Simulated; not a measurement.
**Run report: Al, geometry relaxation (part 2 of 3)**

Al (slab, 36 atoms in the cell); DFT PBE+D3(BJ), scalar-relativistic, plane waves, PAW, no spin polarisation; cutoff 420 eV, 3×3×1 k-mesh, Gaussian smearing of 0.1 eV. The structure derives from an entry of the Crystallography Open Database. The input holds or restrains some coordinates. It belongs to a series of runs on one base structure; here: clean slab, lower planes held.

## What the program printed, continued
```
SCF iter   1: F=—  HF=-19350.637040 eV  |F-HF|=—  |Δ(HF+E_count)|=         —  Δρ=2.74e-4  dr2=6.03e-3  ethr=2.02e-4  p=0.016 e·Å  D=1.87e-3 V/Å  ΔV_dip=-0.04 eV  dr2_dipole=1.52e-3  V_vac-E_F(+/−)=4.33/4.37 eV  ⟨swp⟩=2.0  Hψ=507  notcnv=0  defer=80
efield: sawtooth ramp at fractional position 0.9800 (handed on by an earlier solve), width 0.0400; the density the first Hamiltonian is built on has a dipole p = 0.016 e·Å; the dipole correction subtracts the counter field D = 1.87e-3 V/Å, which shifts the + side's vacuum level by -0.04 eV against the − side's; the planar-averaged density in the ramp window peaks in size at 1.6e-7 e/Å³
preconditioner: auto → LDOS  [insulator: Δε(μ)=0.231 eV  Ē_g=6.141 eV  σ=0.100 eV  W_gap=0.87  n_scr=144 (ndim 8)  ℏωp=9.7 eV  f_vac=0.489  D(μ)=7.79/eV (n_scr^D=26)  ε∞_Penn≈3.5  β→1.0]
SCF iter   2: F=—  HF=-19350.636683 eV  |F-HF|=—  |Δ(HF+E_count)|=   3.58e-4  Δρ=1.56e-4  dr2=4.06e-3  ethr=5.58e-6  p=0.025 e·Å  D=2.92e-3 V/Å  ΔV_dip=-0.06 eV  dr2_dipole=1.53e-3  V_vac-E_F(+/−)=4.33/4.39 eV  ⟨swp⟩=2.3  Hψ=510  notcnv=0  defer=80
SCF iter   3: F=—  HF=-19350.636152 eV  |F-HF|=—  |Δ(HF+E_count)|=   5.31e-4  Δρ=4.17e-5  dr2=2.86e-4  ethr=3.76e-6  p=0.011 e·Å  D=1.33e-3 V/Å  ΔV_dip=-0.03 eV  dr2_dipole=1.23e-4  V_vac-E_F(+/−)=4.35/4.38 eV  ⟨swp⟩=2.7  Hψ=306  notcnv=0  defer=80
SCF iter   4: F=—  HF=-19350.636128 eV  |F-HF|=—  |Δ(HF+E_count)|=   2.38e-5  Δρ=8.50e-6  dr2=6.78e-6  ethr=2.65e-7  p=0.013 e·Å  D=1.53e-3 V/Å  ΔV_dip=-0.03 eV  dr2_dipole=1.72e-7  V_vac-E_F(+/−)=4.35/4.38 eV  ⟨swp⟩=2.3  Hψ=351  notcnv=0  defer=80
SCF iter   5: F=—  HF=-19350.637687 eV  |F-HF|=—  |Δ(HF+E_count)|=   1.56e-3  Δρ=2.92e-6  dr2=8.93e-7  ethr=6.27e-9  p=0.013 e·Å  D=1.51e-3 V/Å  ΔV_dip=-0.03 eV  dr2_dipole=4.73e-7  V_vac-E_F(+/−)=4.35/4.38 eV  ⟨swp⟩=3.0  Hψ=426  notcnv=0  defer=80
SCF iter   6: F=-19350.637687 eV  HF=-19350.637687 eV  |F-HF|=3.49e-8  |Δ(HF+E_count)|=   3.15e-7  Δρ=8.31e-7  dr2=2.43e-8  ethr=9.26e-11  p=0.013 e·Å  D=1.52e-3 V/Å  ΔV_dip=-0.03 eV  dr2_dipole=4.27e-9  V_vac-E_F(+/−)=4.35/4.38 eV  ⟨swp⟩=20.0  Hψ=2703  notcnv=0
the search or the solves at the SCF's close seem to have found levels that the self-consistency loop had missed (the run counts 1). By its estimate they hold under 1e-12 electrons; where the run keeps them, the occupations were computed again with them
SCF 4 converged in 6 iterations: F = -19350.637687 eV  dr2 = 2.43e-8
relax step   4: F+E_penalty+E_count = -19350.63768749 eV  Δ(F+E_penalty+E_count) = -2.419e-3 eV  max|allowed force component| = 3.118e-2 eV/Å  Δτ_max = 0.0274 Å  (6 SCF iters, accepted)
SCF iter   1: F=—  HF=-19350.637688 eV  |F-HF|=—  |Δ(HF+E_count)|=         —  Δρ=1.44e-4  dr2=2.23e-3  ethr=1.38e-5  p=0.013 e·Å  D=1.52e-3 V/Å  ΔV_dip=-0.03 eV  dr2_dipole=5.72e-4  V_vac-E_F(+/−)=4.34/4.38 eV  ⟨swp⟩=2.0  Hψ=526  notcnv=0  defer=80
efield: sawtooth ramp at fractional position 0.9800 (handed on by an earlier solve), width 0.0400; the density the first Hamiltonian is built on has a dipole p = 0.013 e·Å; the dipole correction subtracts the counter field D = 1.52e-3 V/Å, which shifts the + side's vacuum level by -0.03 eV against the − side's; the planar-averaged density in the ramp window peaks in size at 2.0e-7 e/Å³
preconditioner: auto → LDOS  [insulator: Δε(μ)=0.240 eV  Ē_g=6.133 eV  σ=0.100 eV  W_gap=0.87  n_scr=144 (ndim 8)  ℏωp=9.7 eV  f_vac=0.487  D(μ)=7.04/eV (n_scr^D=18)  ε∞_Penn≈3.5  β→1.0]
SCF iter   2: F=—  HF=-19350.637576 eV  |F-HF|=—  |Δ(HF+E_count)|=   1.11e-4  Δρ=7.94e-5  dr2=1.46e-3  ethr=2.07e-6  p=0.008 e·Å  D=8.66e-4 V/Å  ΔV_dip=-0.02 eV  dr2_dipole=5.80e-4  V_vac-E_F(+/−)=4.35/4.37 eV  ⟨swp⟩=2.3  Hψ=440  notcnv=0  defer=80
SCF iter   3: F=—  HF=-19350.637430 eV  |F-HF|=—  |Δ(HF+E_count)|=   1.47e-4  Δρ=2.50e-5  dr2=1.28e-4  ethr=1.35e-6  p=0.015 e·Å  D=1.79e-3 V/Å  ΔV_dip=-0.04 eV  dr2_dipole=6.33e-5  V_vac-E_F(+/−)=4.33/4.37 eV  ⟨swp⟩=2.3  Hψ=298  notcnv=0  defer=80
SCF iter   4: F=—  HF=-19350.637424 eV  |F-HF|=—  |Δ(HF+E_count)|=   5.53e-6  Δρ=4.96e-6  dr2=2.64e-6  ethr=1.19e-7  p=0.014 e·Å  D=1.61e-3 V/Å  ΔV_dip=-0.04 eV  dr2_dipole=7.61e-11  V_vac-E_F(+/−)=4.34/4.37 eV  ⟨swp⟩=2.0  Hψ=329  notcnv=0  defer=80
SCF iter   5: F=—  HF=-19350.639025 eV  |F-HF|=—  |Δ(HF+E_count)|=   1.60e-3  Δρ=2.48e-6  dr2=6.36e-7  ethr=2.45e-9  p=0.014 e·Å  D=1.62e-3 V/Å  ΔV_dip=-0.04 eV  dr2_dipole=2.52e-7  V_vac-E_F(+/−)=4.34/4.37 eV  ⟨swp⟩=3.0  Hψ=433  notcnv=0  defer=80
SCF iter   6: F=-19350.639025 eV  HF=-19350.639025 eV  |F-HF|=3.89e-8  |Δ(HF+E_count)|=   9.53e-8  Δρ=9.97e-7  dr2=1.38e-8  ethr=9.26e-11  p=0.014 e·Å  D=1.62e-3 V/Å  ΔV_dip=-0.04 eV  dr2_dipole=2.39e-9  V_vac-E_F(+/−)=4.34/4.37 eV  ⟨swp⟩=21.0  Hψ=2485  notcnv=0
SCF 5 converged in 6 iterations: F = -19350.639025 eV  dr2 = 1.38e-8
relax step   5: F+E_penalty+E_count = -19350.63902472 eV  Δ(F+E_penalty+E_count) = -1.337e-3 eV  max|allowed force component| = 6.567e-3 eV/Å  Δτ_max = 0.0125 Å  (6 SCF iters, accepted)
```

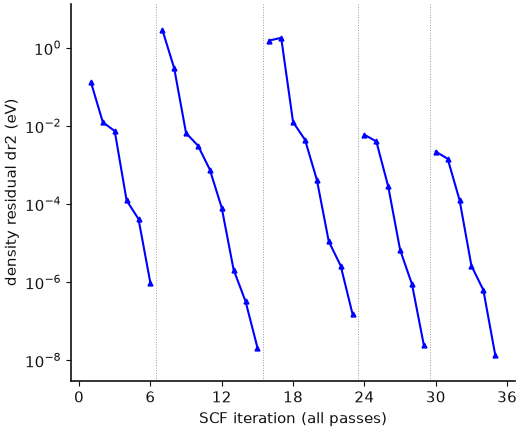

Fig. 1: Convergence of the self-consistent field: density residual dr2 against the SCF iteration. The dotted lines part the SCF passes of the relaxation: geometry steps, rejected trials and re-solves on a re-selected basis. The 5 passes take 6 to 9 iterations each, 35 in all.

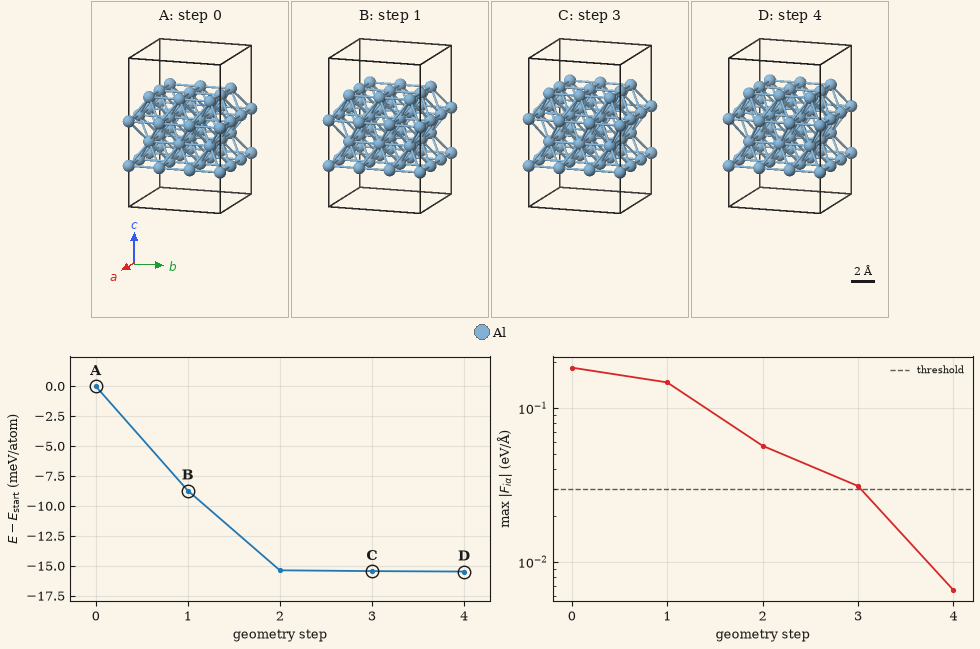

Fig. 2: Frames of the restrained relaxation (ball-and-stick view of the cell of the calculation, with the vacuum cut short (origin shifted), seen slightly off an axis) above the curves, on which the letters mark them (the first geometry is step 0 here and step 1 in the log).

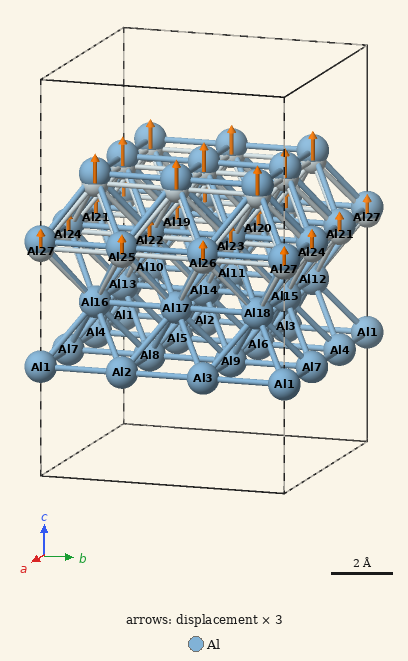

Fig. 3: Start (faint) and end (solid) with the displacements as orange arrows, magnified 3 times (ball-and-stick view of the cell of the calculation, with the vacuum cut short (origin shifted), seen slightly off an axis). After 4 geometry steps the energy has fallen by 15.5 meV per atom. The largest force component left free by the constraints goes from 0.18 to 0.0066 eV/Å. The largest moves, 0.33 Å, are those of 9 atoms (Al28, Al29, Al30, Al31 and others). The lattice vectors keep their values. Distances before and after: Al10–Al19 2.816 → 2.978 Å, Al19–Al28 2.816 → 2.895 Å. (Atoms are counted from 1 in the order of the input.)

```
WARN: The output density's exchange-correlation potential varies sharply where the density is thin. Do not read a vacuum level from v_tot or v_xc, or from such a field of the output density. On a cell that repeats whose density bears no net charge and no dipole along the vacuum's axis use v_es (v_loc + v_h of the components); under efield.dipole_correction with no amplitude use v_es + v_field, which holds any external_charges[].barrier, or the levels of the report's work_function block, which leave it out; under a non-zero efield.amplitude the vacuum is tilted and has no level; on a cell that repeats and bears such a dipole with no correction it is tilted too, and efield.dipole_correction with no amplitude gives each side of its ramp a level where efield: is served; in a cell that repeats whose density bears a net charge (total_charge, or a fill off its count) it is curved and has none; of a slab under crystal.periodic whose density bears no net charge use v_es, which has a level on each side, short of where the two are joined; of another it falls or rises all the way out and has none; of a slab beside external_charges read slab_vacuum_level instead, which it has where they leave it neutral. The grid or the basis barely resolves most such structure, and the values can differ between equally converged runs; as a rule a tighter scf.convergence.dr2_threshold does not remove it. Where the density itself ripples (under the LDA too) a higher basis.ecutwfc lessens it. The files hold the spikes' plane waves up to the density's cutoff. Files: v_tot_of_output_density and the like, and their columns of v_z.tsv (output.write_potential); v_xc_of_output_density and the like, and their columns of v_comp_z.tsv (output.write_potential_components). Measured: with its Gaussian average of σ = 0.25 Å subtracted twice, the exchange-correlation potential is over 0.1 eV at 9 of the grid points where the equally averaged density (valence and model cores) is under 1e-3 e/Å³, and 0.111 eV at the most among them, at an averaged density of 2.2e-8 e/Å³. The input density's (outcome.potential() and, of a run that writes arrays, v_tot and v_xc) is over 0.1 eV, so measured, at 9 points of its own thin density, 0.100 eV at the most. See output.write_potential in the manual, Limitations
SCF converged after 6 iterations
Free energy (F): -19350.639025 eV
Harris-Foulkes:  -19350.639025 eV  (|F-HF|=3.89e-8)
Internal energy: -19350.603693 eV  (E = F + TS)
E sigma→0 (E₀):  -19350.621359 eV
Entropy (-TS):   -0.035332 eV (-0.981 meV/atom)
Fermi energy:    0.386515 eV
Dipole field:    D = 0.001598 V/Å  (p = 0.013850 e·Å, saw-weighted, corrected)
Work function:   Φ+ = 4.3364 eV   Φ− = 4.3715 eV
Levels:          The Fermi level and band energies are counted from a zero that moves with the ramp; work functions are not
--- Per-component energies (eV) ---
  E_band       = -405.449101
  E_kinetic    = 773.742355
  E_local      = -20176.751878  (includes V_loc(G=0)·N_el)
  E_nonlocal   = 377.741441
  E_hartree    = 9879.041818
  E_xc         = -1404.401552
  E_vxc        = -1007.385761  (∫ρ·V_xc dr)
  E_paw        = -16822.785232  (= ΣΔE_a)
  E_vpaw       = -130.856439  (= ΣTr[D̂ρ^β])
  E_aug_tail   = -0.000074  (compensation charges beyond the density's cutoff)
  E_efield     = 0.000011  (sawtooth field / dipole correction)
  E_vefield    = -0.023896  (∫n·V_field dr)
  E_ewald      = 8031.479325
  E_disp       = -8.669908  (pairwise vdW)
  E_smearing   = -0.035332  (= −TS)
  E_closure    = -0.000000  (closes the sum)
  Σ components = -19350.639025   (vs F -19350.639025, Δ=0.00e0)
--- Forces (eV/Å), atoms counted from 1 ---
  atom   1  Al     0.00000000     0.00000000    -0.44272904
  atom   2  Al     0.00000000     0.00000000    -0.44272904
  atom   3  Al     0.00000000     0.00000000    -0.44272904
  atom   4  Al     0.00000000     0.00000000    -0.44272904
  atom   5  Al     0.00000000     0.00000000    -0.44272904
  atom   6  Al     0.00000000     0.00000000    -0.44272904
  atom   7  Al     0.00000000     0.00000000    -0.44272904
  atom   8  Al     0.00000000    -0.00000000    -0.44272904
  atom   9  Al     0.00000000    -0.00000000    -0.44272904
  atom  10  Al     0.00000000     0.00000000     0.44731710
  atom  11  Al    -0.00000000     0.00000000     0.44731710
  atom  12  Al    -0.00000000     0.00000000     0.44731710
  atom  13  Al    -0.00000000    -0.00000000     0.44731710
  atom  14  Al    -0.00000000     0.00000000     0.44731710
  atom  15  Al     0.00000000    -0.00000000     0.44731710
  atom  16  Al    -0.00000000    -0.00000000     0.44731710
  atom  17  Al    -0.00000000     0.00000000     0.44731710
  atom  18  Al    -0.00000000    -0.00000000     0.44731710
  atom  19  Al     0.00000000    -0.00000000    -0.00656673
  atom  20  Al     0.00000000     0.00000000    -0.00656673
  atom  21  Al     0.00000000     0.00000000    -0.00656673
  atom  22  Al     0.00000000     0.00000000    -0.00656673
  atom  23  Al     0.00000000     0.00000000    -0.00656673
  atom  24  Al     0.00000000     0.00000000    -0.00656673
  atom  25  Al     0.00000000    -0.00000000    -0.00656673
  atom  26  Al     0.00000000     0.00000000    -0.00656673
  atom  27  Al     0.00000000     0.00000000    -0.00656673
  atom  28  Al    -0.00000000     0.00000000     0.00197371
  atom  29  Al    -0.00000000    -0.00000000     0.00197371
  atom  30  Al    -0.00000000    -0.00000000     0.00197371
  atom  31  Al    -0.00000000     0.00000000     0.00197371
  atom  32  Al    -0.00000000    -0.00000000     0.00197371
  atom  33  Al    -0.00000000     0.00000000     0.00197371
  atom  34  Al    -0.00000000     0.00000000     0.00197371
  atom  35  Al    -0.00000000     0.00000000     0.00197371
  atom  36  Al    -0.00000000    -0.00000000     0.00197371
  max |Σ_I F_I| component: 4.45e-5 eV/Å
--- Band table (eV) ---
  k-point 0: bands = ["-10.2898", "-9.1176", "-8.2380", "-8.2380", "-8.2380", "-8.2380", "-7.0807", "-7.0807", "-7.0807", "-7.0807", "-6.9050", "-6.2177", "-6.2177", "-6.2177", "-6.2177", "-5.0758", "-5.0758", "-5.0758", "-5.0758", "-4.8882", "-4.8882", "-4.8882", "-4.8882", "-4.2631", "-2.9032", "-2.9032", "-2.9032", "-2.9032", "-2.3287", "-2.3287", "-2.3287", "-2.3287", "-2.1860", "-2.1860", "-2.1860", "-2.1860", "-1.9048", "-1.1486", "-1.1486", "-1.1486", "-1.1486", "-0.9630", "-0.9630", "-0.9630", "-0.9630", "-0.3296", "-0.3296", "-0.3296", "-0.3296", "0.0159", "0.0159", "0.0159", "0.0159", "0.0956", "0.0956", "0.0956", "0.0956", "0.5908", "0.5908", "0.5908", "0.5908", "0.9963", "0.9963", "0.9963", "0.9963", "1.3698", "1.6549", "1.6549", "1.6549", "1.6549", "1.9893", "1.9893", "1.9893", "1.9893", "2.2104", "2.2104", "2.2104", "2.2104", "3.3665", "3.3665", "3.3665", "3.3665", "3.6314", "3.6314", "3.6314", "3.6314", "3.6596", "3.7586", "3.7586", "3.7586"]
  k-point 1: bands = ["-10.0604", "-9.3743", "-8.8898", "-8.2086", "-8.0118", "-8.0118", "-7.3358", "-7.3358", "-6.8562", "-6.8562", "-6.6794", "-6.6626", "-6.1852", "-6.1852", "-6.0049", "-5.5183", "-4.6737", "-4.6737", "-4.6658", "-4.6658", "-4.6591", "-4.0382", "-4.0013", "-4.0013", "-3.5470", "-3.5470", "-3.5298", "-3.3671", "-3.3406", "-2.7448", "-2.7448", "-2.1177", "-2.1177", "-1.9682", "-1.9682", "-1.6904", "-1.6455", "-1.6455", "-1.5006", "-1.5006", "-1.4081", "-1.3835", "-1.3835", "-1.3315", "-1.3315", "-1.0500", "-0.9427", "-0.9427", "-0.6830", "-0.3559", "-0.3559", "0.2293", "0.2293", "0.4701", "0.4701", "0.5111", "0.8659", "0.8659", "0.9859", "1.1478", "1.1478", "1.1990", "1.1990", "1.5197", "1.5197", "1.5786", "1.6112", "1.7755", "1.7755", "1.8439", "2.2516", "2.5549", "2.5549", "2.7190", "2.7190", "2.8306", "2.8306", "3.3480", "3.3480", "3.4703", "3.5594", "3.5594", "3.6165", "3.6275", "3.6275", "3.7844", "3.8175", "3.8175", "3.8445", "3.8445"]
```

Time and hardware: a run of the PBE+D3(BJ) relaxation behind this (36 atoms in its input) took 46 s (wall time) on 4 threads of Intel Xeon Platinum 8488C (Sapphire Rapids), with a peak memory of 2.2 GiB. Launch command: `dft run input.yaml --threads 4 --pin off --max-ram 12288MiB --backend cpu --events-out ev --progress --plain --runs-dir out`. The host was shared, so the time is rough. The program was a development build.
